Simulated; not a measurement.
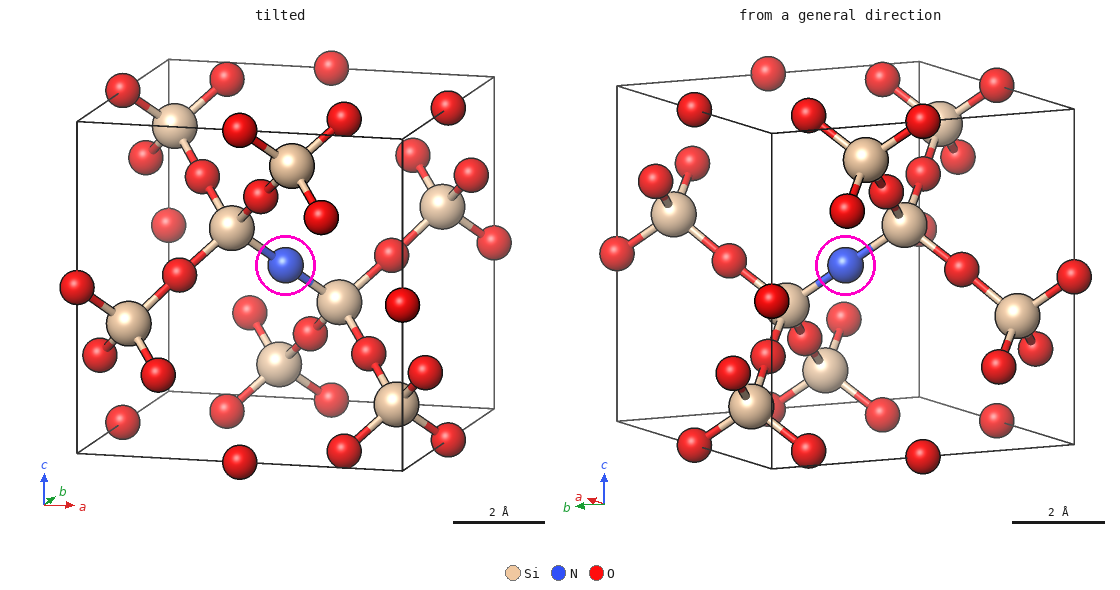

View slightly off an axis and from a general direction, drawn as a ball-and-stick model. Lines trace the edges of the supercell. The host is SiO2, in a cell of 24 sites, and the cell is neutral. A ring marks the defect's site.

Question: Where does the cell differ from the host, and how?

Answer: Nitrogen on an oxygen site (a substitutional impurity). It is bonded to two Si in a linear arrangement at about 1.7 Å.

Setup: unnamed code, DFT PBE, scalar-relativistic, plane waves, PAW; a kinetic-energy cutoff of 420 eV, a 2×2×2 k-point mesh, Gaussian smearing of 0.01 eV, collinear spins.

Question: Is the defect magnetic?

Answer: Yes, a net moment of 1.0 μB per cell in this solution, though bands are partly filled on the k-mesh, so it needn't be a moment of the defect.

The atoms were relaxed in the host's cell with the program, DFT PBE, scalar-relativistic, plane waves, PAW.

Time and hardware: the PBE relaxation behind this (24 atoms in its input) took 9.2 s (wall time) on 4 threads (processor not recorded). The program was a development build.
